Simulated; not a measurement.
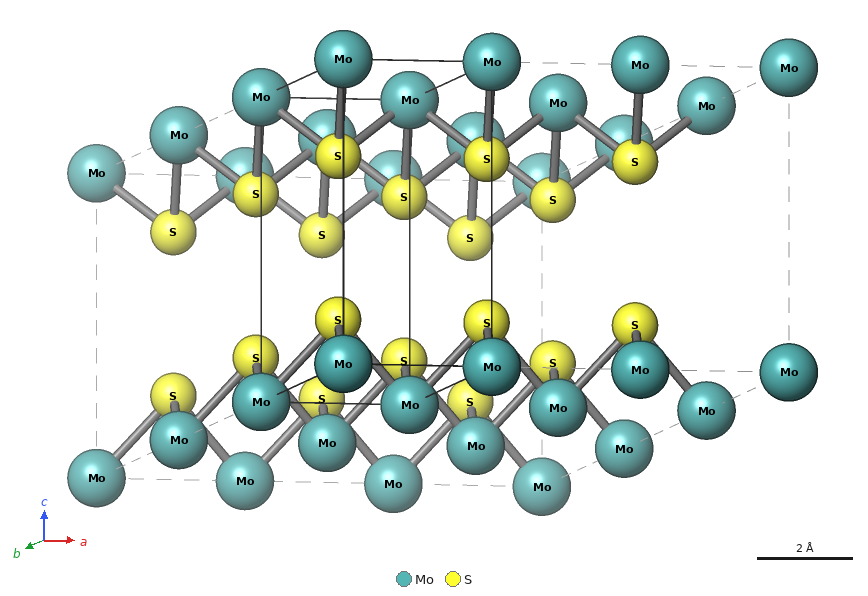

The image is a ball-and-stick drawing of a crystal, viewed from a general direction. The drawing covers 3×3×1 cells, and the solid lines enclose one conventional unit cell.

MoS₂, space group P-6m2 (No. 187), a = 3.15 Å, b = 3.15 Å, c = 6.78 Å, α = 90.00°, β = 90.00°, γ = 120.00°.

Level of theory and settings: unnamed code, DFT PBE+D3(BJ), scalar-relativistic, plane waves, PAW, 420 eV cutoff, a 12×12×4 mesh of k-points, Gaussian smearing of 0.02 eV, no spin polarisation.

> What is the band gap, if any?

A semiconductor at this level, with a gap of 1.31 eV on the k-mesh (the true edges may lie between mesh points, so the gap can be somewhat smaller).

It goes back to a structure listed in the Materials Project. Later steps of the study changed the cell or its atoms. The atoms were relaxed in a fixed cell with the program, DFT PBE+D3(BJ), scalar-relativistic, plane waves, PAW.

Time and hardware: the PBE+D3(BJ) relaxation behind this (3 atoms in its input) took 17 s on one thread of Intel Xeon Platinum 8259CL (Skylake/Cascade Lake), with a peak memory of 0.44 GiB. The host was shared, so the time is rough. The program was a development build.
